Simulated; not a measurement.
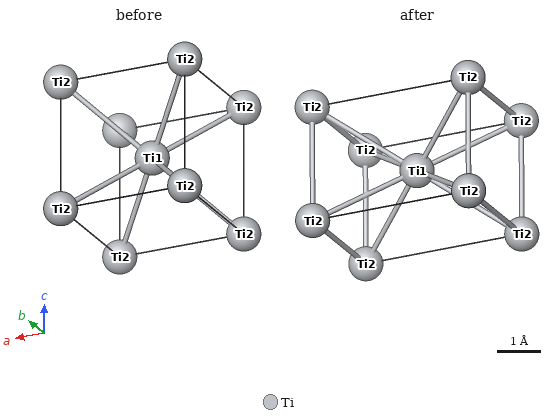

The structure of solid Ti (set up in Im-3m) before (left) and after (right) a relaxation, at one scale.

A ball-and-stick model of the cell of the calculation, reduced to other axes, seen from a free direction. Lengths and directions refer to the drawn axes.

These are results of an electronic-structure code, DFT r2SCAN, scalar-relativistic, plane waves, PAW, not measurements. (plane-wave cutoff 500 eV; k-point mesh 10 × 10 × 10; occupations gaussian; smearing width 0.15 eV; no spin polarisation)

Summarise the run.

No atom moves by more than 0.005 Å relative to the cell. The drawn cell changes as follows: a 3.252 → 4.093 Å (+25.9 %), b = c 3.252 → 2.913 Å (−10.4 %); the volume changes by +1.0 %. Among the contacts that change: Ti1–Ti1 3.252 → 2.913 Å, Ti1–Ti2 2.816 → 2.904 Å. Within 0.06 Å the space group is Im-3m at the start and Fm-3m at the end; at a tighter tolerance it can be lower.
